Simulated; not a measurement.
GaAs: single-point calculation (part 1 of 2)

- system: GaAs (F-43m, 16 atoms in the cell)
- method: DFT LDA, scalar-relativistic, plane waves, PAW, no spin polarisation

The structure derives from a Materials Project entry. It belongs to a series of runs on one base structure; here: the perfect crystal in a cell of 16 atoms. Figures and captions count atoms from 1; the log counts them from 0 in places.

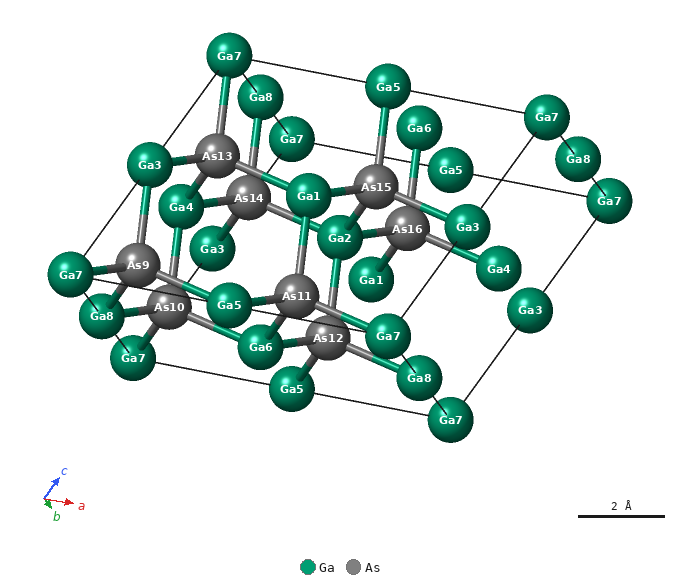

*The structure (ball-and-stick view of the cell of the calculation, seen at an oblique angle; atoms are numbered from 1 in the order of the input).*

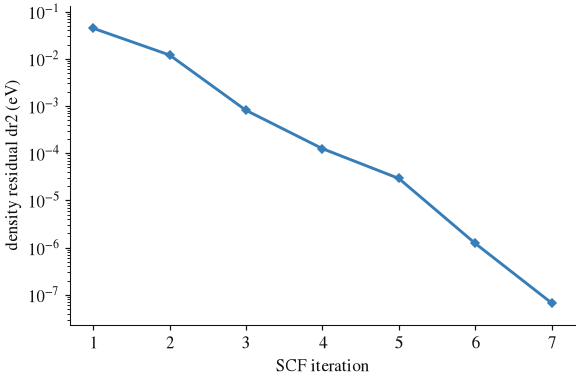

*Convergence of the self-consistent field: density residual dr2 against the SCF iteration.*

The residual falls at every step.

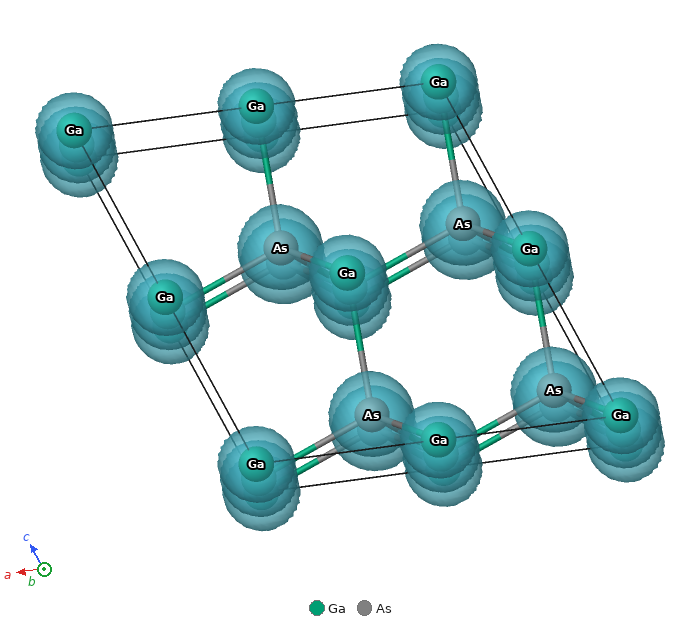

*Isosurface of the valence electron density at 1 e/Å³ (cyan), seen at an oblique angle. Sticks mark near contacts. The outline is the calculation cell.*

At this value the density breaks into separate islands; it holds about 70 % of the electrons treated as valence (semicore included). It is pinched off along the Ga–As (2.43 Å) contacts. On the grid the lowest density along these lines, outside the cores, is 0.49 e/Å³ (Ga–As, 2.43 Å). The plotted fields are those of the smooth pseudo-waves, so they aren't physical inside the PAW spheres.

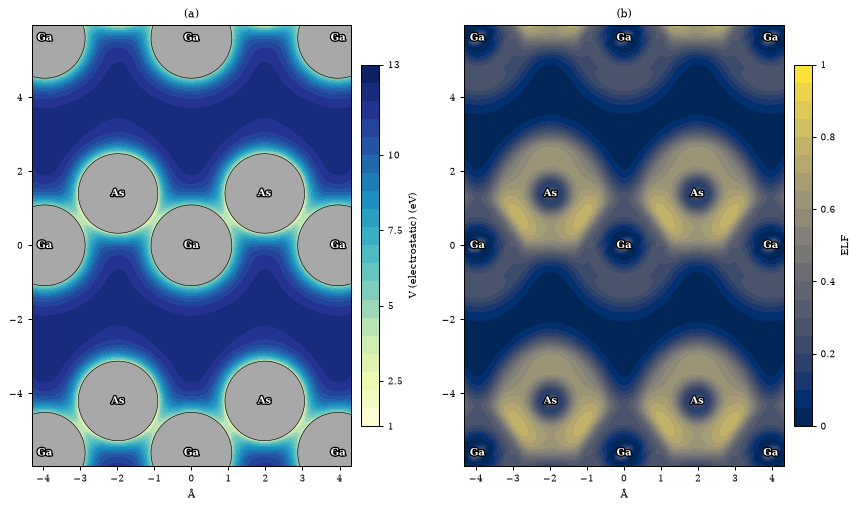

*(a) electrostatic potential energy of an electron; (b) electron localisation function on the (11̄0) plane of the calculation cell. Grey discs, where drawn, cover atomic cores.*

Atoms in the plane: Ga and As. The strong features right at Ga lie inside the PAW spheres (semicore, d or f shells) and say nothing about bonding. Outside the cores the potential energy rises away from the atoms and is highest about 2.4 Å from the nearest atoms; outside the discs it spans about 11 eV, and its zero is arbitrary.

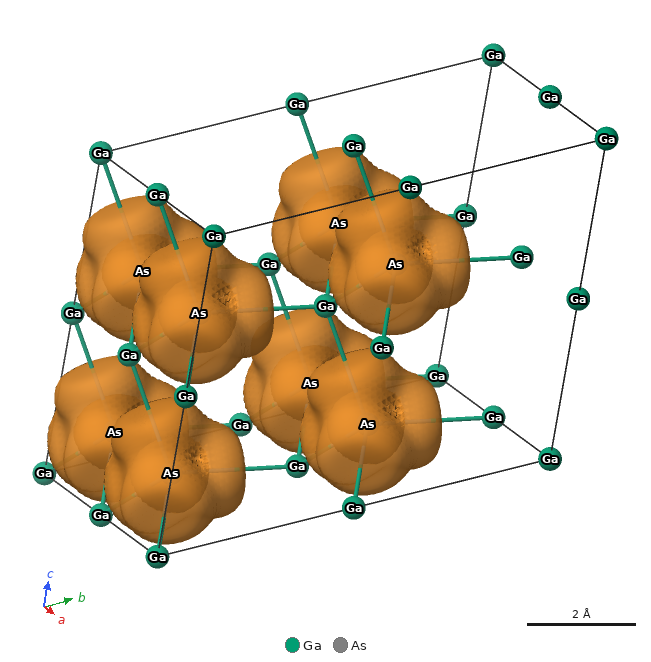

*Isosurface of the ELF at 0.6 (orange), seen slightly off an axis. Only the valence region is drawn (cores and ρ < 0.01 e/Å³ removed). Sticks mark near contacts. The outline is the calculation cell.*

Profiles from the grid: Ga–As (2.43 Å): the ELF peaks at about 0.80 between the atoms, which marks a shared electron pair.

These pictures come from the run below.

**Input file**
```yaml
crystal:
  lattice:
    - [0.0, 5.6033815718, -5.6033815718]
    - [5.6033815718, 5.6033815718, 0.0]
    - [5.6033815718, 0.0, -5.6033815718]
  atoms:
    - { symbol: Ga, position: [0.5, 0.0, 0.5] }
    - { symbol: Ga, position: [0.5, 0.5, 0.5] }
    - { symbol: Ga, position: [0.0, 0.0, 0.5] }
    - { symbol: Ga, position: [0.0, 0.5, 0.5] }
    - { symbol: Ga, position: [0.5, 0.0, 0.0] }
    - { symbol: Ga, position: [0.5, 0.5, 0.0] }
    - { symbol: Ga, position: [0.0, 0.0, 0.0] }
    - { symbol: Ga, position: [0.0, 0.5, 0.0] }
    - { symbol: As, position: [0.125, 0.125, 0.125] }
    - { symbol: As, position: [0.125, 0.625, 0.125] }
    - { symbol: As, position: [0.625, 0.125, 0.125] }
    - { symbol: As, position: [0.625, 0.625, 0.125] }
    - { symbol: As, position: [0.125, 0.125, 0.625] }
    - { symbol: As, position: [0.125, 0.625, 0.625] }
    - { symbol: As, position: [0.625, 0.125, 0.625] }
    - { symbol: As, position: [0.625, 0.625, 0.625] }
basis:
  ecutwfc: 420
  xc_grid: 2
kpoints:
  mp_grid: { grid: [3, 3, 3], shift: [0.0, 0.0, 0.0] }
hamiltonian:
  xc: lda
scf:
  occupations: { method: gaussian, width: 0.02 }
output:
  forces: true
  stress: true
  eigenvalues: true
  write_density: true
  write_potential: true
  elf: true
  volumetric_format: npy
```

Launched with:
```bash
dft run input.yaml --threads 4 --pin off --max-ram 8192MiB --backend cpu --events-out ev --progress --plain --runs-dir out
```

**The program's output**
```
Engine: dft, x86_64-unknown-linux-gnu
Pseudopotentials: kind: paw
Pseudopotential: Ga, paw, valence charge 13, recommended cutoff 420 eV (normal), Ga.paw
Pseudopotential: As, paw, valence charge 15, recommended cutoff 420 eV (normal), As.paw
Functional definition: SPW92
  exchange = slater_x
  correlation = pw_c
Crystal: 16 atoms, lattice volume = 351.869 Å³
Basis set: ecut = 420 eV, 6855 PW (Γ), exchange–correlation on 108×108×108 points (8 copies of the dense FFT grid, shifted against one another)
Bands: 135, of which v1, the nominal top of the filled ones, is band 112 counted from 1 (111 counted from 0)
Symmetry: 192 space group operations
Space group: F-43m (ITA 216), of the structure as read, at distance tolerance 7.1e-5 Å
k-points: 4 of 27 (time reversal used)
Non-local potential: Ga, projectors of the file, l = 0: 2, l = 1: 2, l = 2: 3, l = 3: 1
Non-local potential: As, projectors of the file, l = 0: 2, l = 1: 2, l = 2: 3, l = 3: 1
PAW form: soft (Blöchl's): semilocal exchange-correlation on the pseudo side does not see the compensation charge
PAW frozen core: Ga, regenerated for the run's functional, and the local potential with it (the file was generated under x = pbe(κ = 0.804, μ = 0.2195149727645171), c = pbe(β = 0.06672455060314922))
PAW frozen core: As, regenerated for the run's functional, and the local potential with it (the file was generated under x = pbe(κ = 0.804, μ = 0.2195149727645171), c = pbe(β = 0.06672455060314922))
PAW one-centre angular grid: Ga, 590 points (default); XC on 64 Gauss nodes
PAW one-centre angular grid: As, 590 points (default); XC on 64 Gauss nodes
Initial density: superposition of atomic densities (neutral atoms: chi_scale 0, normalization atom), corrected by the library's trained network
Initial wavefunctions: pseudopotential atomic-orbital guess
Functional: x = slater, c = lda
SCF iter   1: F=—  HF=-67850.184909 eV  |F-HF|=—  |Δ(HF+E_count)|=         —  Δρ=4.69e-3  dr2=4.43e-2  ethr=1.77e-3  ⟨swp⟩=6.0  Hψ=1796  notcnv=0  defer=1
preconditioner: auto → Resta (q_TF=auto, 2.530 Å⁻¹)  ε∞=3.6  [insulator: Δε(μ)=0.459 eV  Ē_g=14.605 eV  σ=0.020 eV  W_gap=1.00  n_scr=112 (ndim 8)  ℏωp=23.8 eV  f_vac=0.078  D(μ)=0.00/eV (n_scr^D=0)  ε∞_Penn≈3.6]
SCF iter   2: F=—  HF=-67850.162745 eV  |F-HF|=—  |Δ(HF+E_count)|=   2.22e-2  Δρ=2.62e-3  dr2=1.20e-2  ethr=1.98e-5  ⟨swp⟩=3.0  Hψ=1096  notcnv=0  defer=68
SCF iter   3: F=—  HF=-67850.161360 eV  |F-HF|=—  |Δ(HF+E_count)|=   1.39e-3  Δρ=5.12e-4  dr2=8.10e-4  ethr=5.34e-6  ⟨swp⟩=3.0  Hψ=773  notcnv=0  defer=68
SCF iter   4: F=—  HF=-67850.161338 eV  |F-HF|=—  |Δ(HF+E_count)|=   2.19e-5  Δρ=1.80e-4  dr2=1.25e-4  ethr=3.62e-7  ⟨swp⟩=2.0  Hψ=918  notcnv=0  defer=68
SCF iter   5: F=—  HF=-67850.161198 eV  |F-HF|=—  |Δ(HF+E_count)|=   1.40e-4  Δρ=9.12e-5  dr2=2.92e-5  ethr=5.57e-8  ⟨swp⟩=2.0  Hψ=760  notcnv=0  defer=68
SCF iter   6: F=—  HF=-67850.161187 eV  |F-HF|=—  |Δ(HF+E_count)|=   1.14e-5  Δρ=1.75e-5  dr2=1.23e-6  ethr=1.30e-8  ⟨swp⟩=2.0  Hψ=760  notcnv=0  defer=68
SCF iter   7: F=-67850.161186 eV  HF=-67850.161186 eV  |F-HF|=3.49e-8  |Δ(HF+E_count)|=   2.29e-7  Δρ=4.53e-6  dr2=6.73e-8  ethr=4.46e-11  ⟨swp⟩=11.2  Hψ=4165  notcnv=0
SCF 1 converged in 7 iterations: F = -67850.161186 eV  dr2 = 6.73e-8
  greatest PAW one-centre occupation: 0.999 electrons in one spin orbital (limit 2), on the As atom at site 15 (counted from 0), in its partial waves of l = 2
SCF converged after 7 iterations
Free energy (F): -67850.161186 eV
Harris-Foulkes:  -67850.161186 eV  (|F-HF|=3.49e-8)
Internal energy: -67850.161186 eV  (E = F + TS)
E sigma→0 (E₀):  -67850.161186 eV
Fermi energy:    8.489765 eV
--- Per-component energies (eV) ---
  E_band       = -2518.219614
  E_kinetic    = 1768.076268
  E_local      = -31105.068680  (includes V_loc(G=0)·N_el)
  E_nonlocal   = -1907.712773
  E_hartree    = 15668.763697
  E_xc         = -1186.271592
  E_vxc        = -1110.954086  (∫ρ·V_xc dr)
  E_paw        = -29334.677798  (= ΣΔE_a)
  E_vpaw       = -1500.096480  (= ΣTr[D̂ρ^β])
  E_aug_tail   = -0.000853  (compensation charges beyond the density's cutoff)
  E_ewald      = -21783.699134
  E_core_change = 30.429680  (= ΣΔE_core)
  E_smearing   = -0.000000  (= −TS)
  E_closure    = -0.000000  (closes the sum)
  Σ components = -67850.161186   (vs F -67850.161186, Δ=0.00e0)
--- Forces (eV/Å), atoms counted from 1 ---
  atom   1  Ga     0.00000000     0.00000000    -0.00000000
  atom   2  Ga     0.00000000     0.00000000    -0.00000000
  atom   3  Ga     0.00000000     0.00000000    -0.00000000
  atom   4  Ga     0.00000000     0.00000000    -0.00000000
  atom   5  Ga     0.00000000     0.00000000    -0.00000000
  atom   6  Ga     0.00000000    -0.00000000    -0.00000000
  atom   7  Ga     0.00000000     0.00000000    -0.00000000
  atom   8  Ga     0.00000000     0.00000000     0.00000000
  atom   9  As    -0.00000000    -0.00000000     0.00000000
  atom  10  As    -0.00000000    -0.00000000     0.00000000
  atom  11  As    -0.00000000     0.00000000    -0.00000000
  atom  12  As    -0.00000000     0.00000000    -0.00000000
  atom  13  As    -0.00000000    -0.00000000    -0.00000000
  atom  14  As    -0.00000000    -0.00000000     0.00000000
  atom  15  As    -0.00000000    -0.00000000    -0.00000000
  atom  16  As    -0.00000000     0.00000000     0.00000000
  max |Σ_I F_I| component: 1.26e-15 eV/Å
--- Stress (GPa, compression-positive) ---
       -0.046705       0.000000      -0.000000
       -0.000000      -0.046705      -0.000000
       -0.000000       0.000000      -0.046705
  P = ⅓ Tr σ = -0.0467 GPa (-0.467 kbar)
--- Band table (eV) ---
```

Timing: the LDA single point behind this (16 atoms in its input) took 10 s (wall time) on 4 threads of Intel Xeon at 2.7 GHz, with a peak memory of 1.1 GiB. The host was shared with other jobs. The program was a development build.
